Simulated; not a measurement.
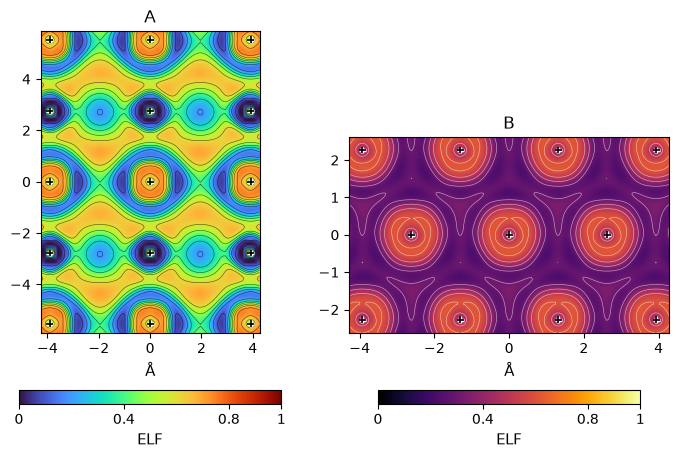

The ELF of 2 systems, each on a plane through atoms (crosses mark nuclei in the plane).

The calculation used an electronic-structure code, DFT LDA, scalar-relativistic, plane waves, PAW.

System 1: TiAl3, the (110) plane of the conventional cell. Space group Cmmm; a cell that goes back to a database of computed crystals (as listed there, or changed since), not necessarily the ambient phase; computed without spin polarisation; PAW files of the earlier set (soft_1).

System 2: Ru, the (001) plane of the conventional cell. Space group Cmcm; changed on purpose from its base cell (mode 5 frozen in at -0.070 Å, equal normal strain along x and y -0.0200); not relaxed (largest force 1.2 eV/Å); computed pressure about 17 GPa in this cell; computed without spin polarisation; PAW files of the earlier set (soft_1).

```
Ru
1.0
     2.62058    0.00000    0.00000
     0.00000    4.53897    0.00000
     0.00000    0.00000    4.22676
Ru
4
Direct
  0.00000 0.31822 0.25000
  0.50000 0.81822 0.25000
  0.50000 0.18178 0.75000
  0.00000 0.68178 0.75000
```

**Match each panel to its system.**

Panel A is system 1, TiAl3: the plane holds Ti and Al. Ti–Al (2.75 Å): the ELF is about 0.35 at the midpoint. Panel B is system 2, Ru: the plane holds Ru. Ru–Ru (2.62 Å): the ELF is about 0.30 at the midpoint.

Run times: of two timed runs behind this (LDA single point; inputs of 2 to 8 atoms), the shorter took 23 s of wall time and the longer 41 s, on 1 to 4 threads of Arm Neoverse N1. Launch command of the longer: `dft run input.yaml --threads 1 --pin off --max-ram 2048MiB --backend cpu --events-out ev --progress --plain --runs-dir out`. The hosts were shared, and the program was a development build.
